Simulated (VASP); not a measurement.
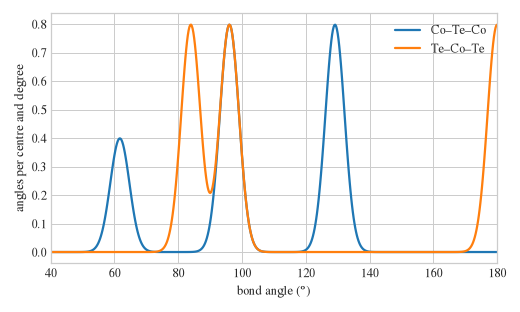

Bond-angle distributions computed from the structure of CoTe; each angle is a Gaussian of σ = 3.0°. Bonds counted: Co–Te up to 3.22 Å. Basis of the simulation: an entry of the Crystallography Open Database, as set up for an electronic-structure calculation.

Q: Give the groups of angles for each curve.

A: Co–Te–Co: 62° (3 per centre); 96° (6 per centre); 129° (6 per centre)
Te–Co–Te: 84° (6 per centre); 96° (6 per centre); 180° (3 per centre)

Q: What coordination geometry do the angles point to, counting the bonds named above alone?

A: Co has 6 Te neighbours in an octahedral arrangement (distorted).

The structure has space group P6_3/mmc (No. 194); other forms of this composition would give other results.

The PBE single point behind this (4 atoms in its input) needed 2.1 min (wall time) on one MPI rank of Intel Xeon Platinum 8559C (Emerald Rapids). The command was `mpirun -np 1 vasp_std > vasp.out`. The host was shared, so the time is rough.
